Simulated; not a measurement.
## Geometry relaxation of Ga2O3 (part 1 of 2)

System: Ga2O3 (C2/m, 10 atoms in the cell).
Method: DFT PBEsol, scalar-relativistic, plane waves, PAW, no spin polarisation.

The structure derives from a Materials Project entry.

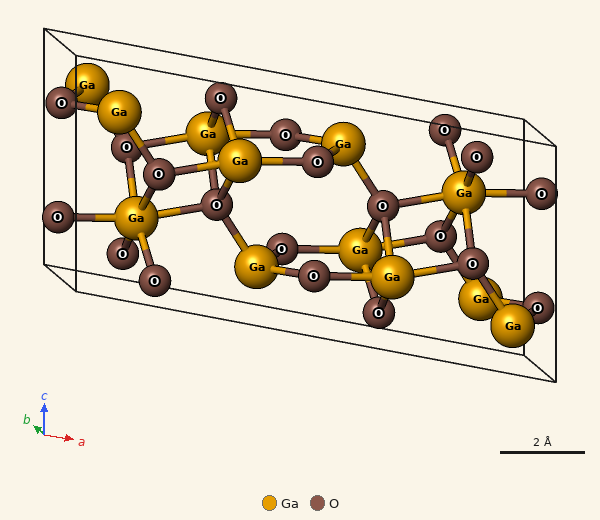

The structure as given in the input (ball-and-stick view of the cell 2 times as large as that of the calculation, set on its symmetry axes, seen slightly off an axis). An atom can appear more than once, as a periodic image.

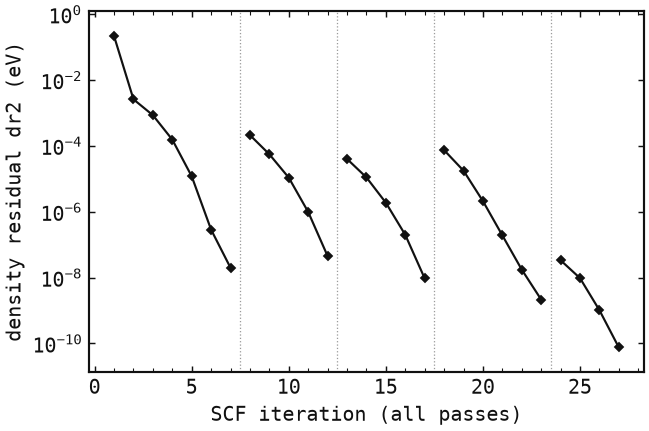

Convergence of the self-consistent field: density residual dr2 against the SCF iteration. The dotted lines part the SCF passes of the relaxation: geometry steps, rejected trials and re-solves on a re-selected basis. The 5 passes take 4 to 7 iterations each, 27 in all.

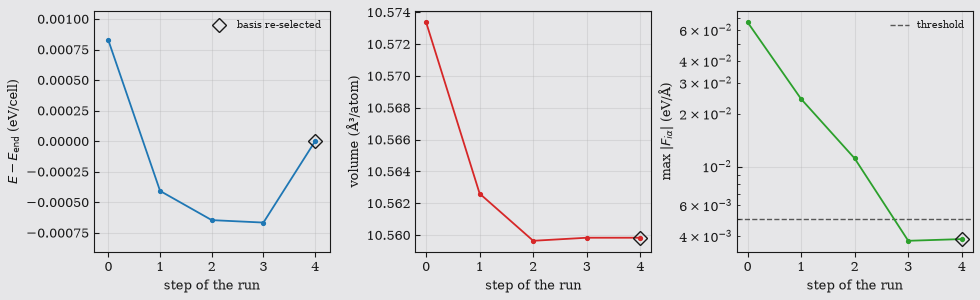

Progress of the relaxation, step by step (the first geometry is step 0 here and step 1 in the log). The largest moves relative to the cell, 0.009 Å, are those of O9 and O10. By element the largest moves are O 0.009 Å, Ga 0.003 Å. The volume changes by −0.1 %, with a 12.280 → 12.277 Å (0.0 %), b 3.048 → 3.047 Å (0.0 %), c 5.817 → 5.811 Å (−0.1 %). The space group stays C2/m (No. 12). After 3 geometry steps the energy has fallen by 1.5 meV per cell of the calculation. The largest force component goes from 0.067 to 0.0039 eV/Å. The pressure goes from −0.16 to −0.01 GPa. A last SCF at the same geometry on a re-selected plane-wave basis shifts the energy by +0.7 meV per cell of the calculation. (Atoms are counted from 1 in the order of the input.)

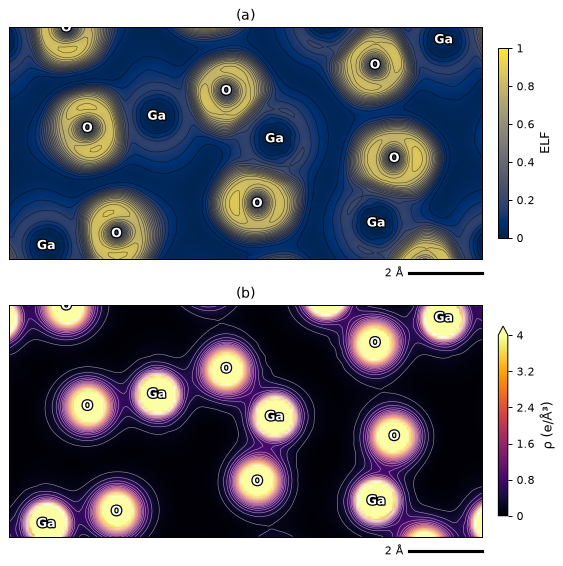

(a) ELF; (b) valence electron density on the (010) plane of the conventional cell. Ga–O (1.84 Å): ρ is about 0.85 e/Å³ halfway; the ELF is about 0.40 at the midpoint. Ga–O (1.94 Å): ρ is about 0.67 e/Å³ halfway; the ELF is about 0.35 at the midpoint. Ga–O (2.02 Å): the density is about 0.57 e/Å³ at the midpoint; the ELF is about 0.30 at the midpoint. Away from the nuclei the density in this plane falls to 0.03 e/Å³ at its lowest. The plotted fields are those of the smooth pseudo-waves, so they aren't physical inside the PAW spheres.

The input and output of the run follow.

Input:
```yaml
crystal:
  lattice:
    - [6.1402367086, -1.5237836756, 0.0]
    - [6.1402367086, 1.5237836756, 0.0]
    - [-1.3841308865, 0.0, 5.6503488592]
  atoms:
    - { symbol: Ga, position: [0.3411617, 0.3411617, 0.68526966] }
    - { symbol: Ga, position: [0.6588383, 0.6588383, 0.31473034] }
    - { symbol: Ga, position: [0.9095256, 0.9095256, 0.205214] }
    - { symbol: Ga, position: [0.0904744, 0.0904744, 0.794786] }
    - { symbol: O, position: [0.50353087, 0.50353087, 0.74333591] }
    - { symbol: O, position: [0.49646913, 0.49646913, 0.25666409] }
    - { symbol: O, position: [0.82662894, 0.82662894, 0.43676984] }
    - { symbol: O, position: [0.17337106, 0.17337106, 0.56323016] }
    - { symbol: O, position: [0.16450498, 0.16450498, 0.10915408] }
    - { symbol: O, position: [0.83549502, 0.83549502, 0.89084592] }
basis:
  ecutwfc: 420
kpoints:
  mp_grid: { grid: [8, 8, 4] }
hamiltonian:
  xc: pbesol
scf:
  occupations: { method: gaussian, width: 0.02 }
output:
  forces: true
  stress: true
  eigenvalues: true
  write_density: true
  write_potential: true
  elf: true
  volumetric_format: npy
relax:
  adjacent_minimum: "off"
  f_tol: 0.005
  max_steps: 80
  cell: { stress_tol: 0.05 }
```

Command:
```bash
dft run input.yaml --threads 8 --pin off --max-ram 16384MiB --backend cpu --events-out ev --progress --plain --runs-dir out
```

Log:
```
basis.fft_grid_basis auto: the FFT boxes are laid along the combinations [[1, -1, 0], [0, 1, 0], [0, 0, 1]] of the cell's own vectors, 3.048, 6.326 and 5.817 Å long. The dense box has 24×45×40 points. Along the cell's own vectors, as sized, it would have 45×45×40, 1.88 times as many. Of the 4 symmetry operations that the crystal satisfies within crystal.symmetry.tolerance (time reversal apart; of a slab, those that keep its plane) the dense box along the cell's own vectors carries 4, and the one as laid loses 2 of those. basis.fft_grid_basis: typed keeps the cell's own vectors: state it where this run's energies or levels are differenced outside the engine with another run's, or held beside a run that keeps those vectors. Those combinations have planes normal to reciprocal vector 3, as the cell's own vectors have. Each planar average written beside output.write_density, output.write_potential has a row for each plane of the box: 40. The volumetric files lie along those combinations, not along the cell's own vectors: a cube or XSF file states them, and fields.json those of NumPy files.
Engine: dft, aarch64-unknown-linux-gnu
Pseudopotentials: kind: paw
Pseudopotential: Ga, paw, valence charge 13, recommended cutoff 420 eV (normal), Ga.paw
Pseudopotential: O, paw, valence charge 6, recommended cutoff 420 eV (normal), O.paw
Functional definition: PBEsol
  exchange = pbesol_x
  correlation = pbesol_c
Crystal: 10 atoms, lattice volume = 105.734 Å³
Basis set: ecut = 420 eV, 2047 PW (Γ), FFT grids on a1−a2, a2, a3, exchange–correlation on 48×90×80 points (8 copies of the dense FFT grid, shifted against one another)
Bands: 54, of which v1, the nominal top of the filled ones, is band 44 counted from 1 (43 counted from 0)
Symmetry: 4 space group operations
Space group: C2/m (ITA 12), of the structure as read, at distance tolerance 4.7e-5 Å
k-points: 78 of 256
Non-local potential: Ga, projectors of the file, l = 0: 2, l = 1: 2, l = 2: 3, l = 3: 1
Non-local potential: O, projectors of the file, l = 0: 2, l = 1: 2, l = 2: 1
PAW form: soft (Blöchl's): semilocal exchange-correlation on the pseudo side does not see the compensation charge
PAW frozen core: Ga, regenerated for the run's functional, and the local potential with it (the file was generated under x = pbe(κ = 0.804, μ = 0.2195149727645171), c = pbe(β = 0.06672455060314922))
PAW frozen core: O, regenerated for the run's functional, and the local potential with it (the file was generated under x = pbe(κ = 0.804, μ = 0.2195149727645171), c = pbe(β = 0.06672455060314922))
PAW one-centre angular grid: Ga, 590 points (default); XC on 64 Gauss nodes
PAW one-centre angular grid: O, 110 points (default); XC on 64 Gauss nodes
Initial density: superposition of atomic densities (neutral atoms: chi_scale 0, normalization atom), corrected by the library's trained network
Initial wavefunctions: pseudopotential atomic-orbital guess
Functional: x = pbesol(κ = 0.804, μ = 0.12345679012345678), c = pbesol(β = 0.046)
SCF iter   1: F=—  HF=-18341.889482 eV  |F-HF|=—  |Δ(HF+E_count)|=         —  Δρ=1.63e-2  dr2=2.18e-1  ethr=1.77e-3  ⟨swp⟩=6.1  Hψ=15555  notcnv=0  defer=11
preconditioner: auto → Resta (q_TF=auto, 2.646 Å⁻¹)  ε∞=4.7  [insulator: Δε(μ)=2.071 eV  Ē_g=17.562 eV  σ=0.020 eV  W_gap=1.00  n_scr=34 (ndim 8)  ℏωp=33.9 eV  f_vac=0.015  D(μ)=0.00/eV (n_scr^D=0)  ε∞_Penn≈4.7]
SCF iter   2: F=—  HF=-18341.826081 eV  |F-HF|=—  |Δ(HF+E_count)|=   6.34e-2  Δρ=2.12e-3  dr2=2.62e-3  ethr=2.48e-4  ⟨swp⟩=2.0  Hψ=6474  notcnv=0  defer=302
SCF iter   3: F=—  HF=-18341.826180 eV  |F-HF|=—  |Δ(HF+E_count)|=   9.95e-5  Δρ=1.11e-3  dr2=8.61e-4  ethr=2.97e-6  ⟨swp⟩=2.2  Hψ=6098  notcnv=0  defer=302
SCF iter   4: F=—  HF=-18341.826372 eV  |F-HF|=—  |Δ(HF+E_count)|=   1.92e-4  Δρ=4.33e-4  dr2=1.56e-4  ethr=9.79e-7  ⟨swp⟩=2.4  Hψ=7421  notcnv=0  defer=302
SCF iter   5: F=—  HF=-18341.826315 eV  |F-HF|=—  |Δ(HF+E_count)|=   5.75e-5  Δρ=1.11e-4  dr2=1.20e-5  ethr=1.78e-7  ⟨swp⟩=2.0  Hψ=6868  notcnv=0  defer=302
SCF iter   6: F=—  HF=-18341.826384 eV  |F-HF|=—  |Δ(HF+E_count)|=   6.91e-5  Δρ=1.88e-5  dr2=2.86e-7  ethr=1.37e-8  ⟨swp⟩=2.0  Hψ=7342  notcnv=0  defer=302
SCF iter   7: F=-18341.826384 eV  HF=-18341.826384 eV  |F-HF|=2.85e-8  |Δ(HF+E_count)|=   4.51e-8  Δρ=4.84e-6  dr2=1.99e-8  ethr=1.14e-10  ⟨swp⟩=13.5  Hψ=31378  notcnv=0
SCF 1 converged in 7 iterations: F = -18341.826384 eV  dr2 = 1.99e-8
  greatest PAW one-centre occupation: 0.998 electrons in one spin orbital (limit 2), on the Ga atom at site 1 (counted from 0), in its partial waves of l = 2
relax step   1: F+E_penalty+E_count = -18341.82638386 eV  Δ(F+E_penalty+E_count) = +0.000e0 eV  max|allowed force component| = 6.665e-2 eV/Å  Δτ_max = 0.0000 Å  P = -0.159 GPa  Ω = 105.734 Å³  (7 SCF iters, dr2 threshold 1.00e-7 eV, accepted)
Crystal: 10 atoms, lattice volume = 105.626 Å³
Basis set: ecut = 420 eV, 2045 PW (Γ), FFT grids on a1−a2, a2, a3, exchange–correlation on 48×90×80 points (8 copies of the dense FFT grid, shifted against one another)
Initial density: handed on by an earlier stage of this run
Initial wavefunctions: those handed on with the density
iter 1 solved again at ethr=2.39e-7 eV; its pass at ethr=3.10e-3 eV (dr2=2.10e-4 eV) is discarded
SCF iter   1: F=—  HF=-18341.827614 eV  |F-HF|=—  |Δ(HF+E_count)|=         —  Δρ=8.58e-4  dr2=2.14e-4  ethr=2.39e-7  ⟨swp⟩=2.7  Hψ=16279  notcnv=0
preconditioner: auto → Resta (q_TF=auto, 2.647 Å⁻¹)  ε∞=4.7  [insulator: Δε(μ)=2.222 eV  Ē_g=17.602 eV  σ=0.020 eV  W_gap=1.00  n_scr=34 (ndim 8)  ℏωp=33.9 eV  f_vac=0.011  D(μ)=0.00/eV (n_scr^D=0)  ε∞_Penn≈4.7]
SCF iter   2: F=—  HF=-18341.827625 eV  |F-HF|=—  |Δ(HF+E_count)|=   1.11e-5  Δρ=4.29e-4  dr2=5.60e-5  ethr=2.39e-7  ⟨swp⟩=2.0  Hψ=7254  notcnv=0
SCF iter   3: F=—  HF=-18341.827618 eV  |F-HF|=—  |Δ(HF+E_count)|=   7.03e-6  Δρ=1.07e-4  dr2=1.09e-5  ethr=6.36e-8  ⟨swp⟩=2.0  Hψ=7247  notcnv=0
SCF iter   4: F=—  HF=-18341.827616 eV  |F-HF|=—  |Δ(HF+E_count)|=   2.09e-6  Δρ=2.83e-5  dr2=9.91e-7  ethr=1.24e-8  ⟨swp⟩=3.0  Hψ=7865  notcnv=0
SCF iter   5: F=-18341.827616 eV  HF=-18341.827616 eV  |F-HF|=1.27e-8  |Δ(HF+E_count)|=  6.55e-11  Δρ=6.85e-6  dr2=4.53e-8  ethr=3.16e-10  ⟨swp⟩=9.9  Hψ=29409  notcnv=0
SCF 2 converged in 5 iterations: F = -18341.827616 eV  dr2 = 4.53e-8
relax step   2: F+E_penalty+E_count = -18341.82761622 eV  Δ(F+E_penalty+E_count) = -1.232e-3 eV  max|allowed force component| = 2.430e-2 eV/Å  Δτ_max = 0.0061 Å  P = -0.021 GPa  Ω = 105.626 Å³  energy of the carried Pulay correction = +5.447e-4 eV  (5 SCF iters, dr2 threshold 2.78e-7 eV, accepted)
Crystal: 10 atoms, lattice volume = 105.596 Å³
iter 1 solved again at ethr=4.51e-8 eV; its pass at ethr=3.10e-3 eV (dr2=3.97e-5 eV) is discarded
SCF iter   1: F=—  HF=-18341.827808 eV  |F-HF|=—  |Δ(HF+E_count)|=         —  Δρ=3.70e-4  dr2=4.04e-5  ethr=4.51e-8  ⟨swp⟩=2.4  Hψ=14906  notcnv=0
preconditioner: auto → Resta (q_TF=auto, 2.647 Å⁻¹)  ε∞=4.7  [insulator: Δε(μ)=2.227 eV  Ē_g=17.602 eV  σ=0.020 eV  W_gap=1.00  n_scr=34 (ndim 8)  ℏωp=33.9 eV  f_vac=0.011  D(μ)=0.00/eV (n_scr^D=0)  ε∞_Penn≈4.7]
SCF iter   2: F=—  HF=-18341.827856 eV  |F-HF|=—  |Δ(HF+E_count)|=   4.81e-5  Δρ=1.84e-4  dr2=1.11e-5  ethr=4.51e-8  ⟨swp⟩=2.0  Hψ=7180  notcnv=0
SCF iter   3: F=—  HF=-18341.827855 eV  |F-HF|=—  |Δ(HF+E_count)|=   1.23e-6  Δρ=4.74e-5  dr2=1.89e-6  ethr=1.26e-8  ⟨swp⟩=2.0  Hψ=7160  notcnv=0
SCF iter   4: F=—  HF=-18341.827855 eV  |F-HF|=—  |Δ(HF+E_count)|=   3.49e-7  Δρ=1.28e-5  dr2=2.00e-7  ethr=2.15e-9  ⟨swp⟩=2.9  Hψ=7622  notcnv=0
SCF iter   5: F=-18341.827855 eV  HF=-18341.827855 eV  |F-HF|=2.40e-9  |Δ(HF+E_count)|=   2.56e-9  Δρ=2.60e-6  dr2=9.53e-9  ethr=9.01e-11  ⟨swp⟩=7.7  Hψ=24242  notcnv=0
SCF 3 converged in 5 iterations: F = -18341.827855 eV  dr2 = 9.53e-9
relax step   3: F+E_penalty+E_count = -18341.82785468 eV  Δ(F+E_penalty+E_count) = -2.385e-4 eV  max|allowed force component| = 1.113e-2 eV/Å  Δτ_max = 0.0022 Å  P = +0.010 GPa  Ω = 105.596 Å³  energy of the carried Pulay correction = +6.950e-4 eV  (5 SCF iters, dr2 threshold 7.92e-8 eV, accepted)
Crystal: 10 atoms, lattice volume = 105.598 Å³
iter 1 solved again at ethr=8.33e-8 eV; its pass at ethr=3.10e-3 eV (dr2=7.33e-5 eV) is discarded
SCF iter   1: F=—  HF=-18341.827843 eV  |F-HF|=—  |Δ(HF+E_count)|=         —  Δρ=4.71e-4  dr2=7.49e-5  ethr=8.33e-8  ⟨swp⟩=3.0  Hψ=16511  notcnv=0
preconditioner: auto → Resta (q_TF=auto, 2.647 Å⁻¹)  ε∞=4.7  [insulator: Δε(μ)=2.226 eV  Ē_g=17.602 eV  σ=0.020 eV  W_gap=1.00  n_scr=34 (ndim 8)  ℏωp=33.9 eV  f_vac=0.011  D(μ)=0.00/eV (n_scr^D=0)  ε∞_Penn≈4.7]
SCF iter   2: F=—  HF=-18341.827882 eV  |F-HF|=—  |Δ(HF+E_count)|=   3.89e-5  Δρ=2.30e-4  dr2=1.78e-5  ethr=8.33e-8  ⟨swp⟩=2.9  Hψ=6950  notcnv=0
SCF iter   3: F=—  HF=-18341.827875 eV  |F-HF|=—  |Δ(HF+E_count)|=   6.77e-6  Δρ=5.06e-5  dr2=2.12e-6  ethr=2.02e-8  ⟨swp⟩=2.2  Hψ=6926  notcnv=0
SCF iter   4: F=—  HF=-18341.827875 eV  |F-HF|=—  |Δ(HF+E_count)|=   6.25e-7  Δρ=1.46e-5  dr2=1.93e-7  ethr=2.41e-9  ⟨swp⟩=2.0  Hψ=6189  notcnv=0
SCF iter   5: F=—  HF=-18341.827875 eV  |F-HF|=—  |Δ(HF+E_count)|=   4.83e-8  Δρ=4.68e-6  dr2=1.76e-8  ethr=2.20e-10  ⟨swp⟩=2.0  Hψ=5639  notcnv=0
SCF iter   6: F=-18341.827875 eV  HF=-18341.827875 eV  |F-HF|=9.75e-10  |Δ(HF+E_count)|=   3.76e-9  Δρ=1.43e-6  dr2=2.16e-9  ethr=1.65e-11  ⟨swp⟩=7.6  Hψ=23471  notcnv=0
SCF 4 converged in 6 iterations: F = -18341.827875 eV  dr2 = 2.16e-9
```

The PBEsol cell relaxation behind this (10 atoms in its input) needed 15 s on 8 threads of Arm Neoverse V2, with a peak memory of 0.8 GiB. The host was shared, and the program was a development build.
